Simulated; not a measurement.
The structure in question:

```yaml
crystal:
  lattice:
    - [3.05995, 0.00000, 0.00000]
    - [0.00000, 3.05995, 0.00000]
    - [0.00000, 0.00000, 3.72856]
  atoms:
    - { symbol: Hg, position: [0.00000, 0.00000, 0.00000] }
    - { symbol: Pd, position: [0.50000, 0.50000, 0.50000] }
```

Q: Characterise the structure given above.

A: It has the composition HgPd. Space group P4/mmm (No. 123), lattice primitive tetragonal. In terms of structure types, this is CuAu (L1₀) type. It has 2 atoms to the cell (1 Hg, 1 Pd). Each Hg has eight Pd and four Hg in a distorted cuboctahedral arrangement (2.86 Å to Pd, 3.06 Å to Hg). Pd sits among eight Hg and four Pd in a distorted cuboctahedral arrangement (2.86 Å to Hg, 3.06 Å to Pd). The bonds build a three-dimensional framework.

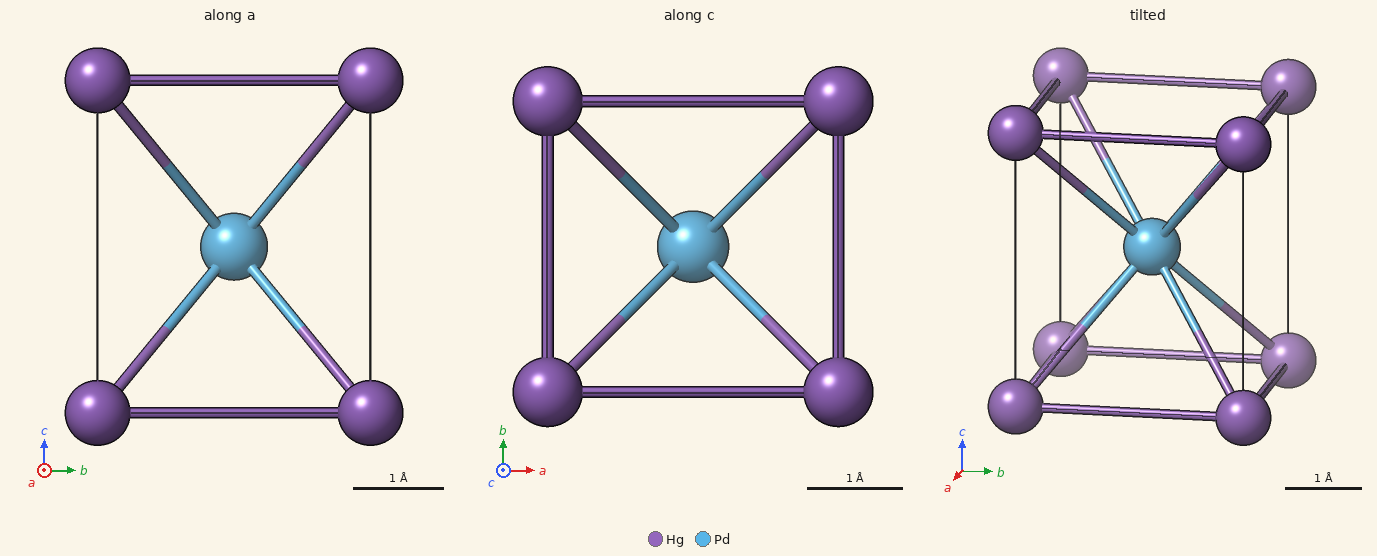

The crystal in a ball-and-stick representation, seen along the a axis, along the c axis and slightly off an axis. The frame is the conventional unit cell; atoms at its boundary are shown with their periodic copies.

The structure comes from a structure as deposited in the Crystallography Open Database. The cell was then strained or its atoms displaced on purpose. It was the input of a calculation with the program.

Cost: the run behind this (2 atoms in its input) took 6.6 s of wall time on one thread (processor not recorded). The program was a development build.
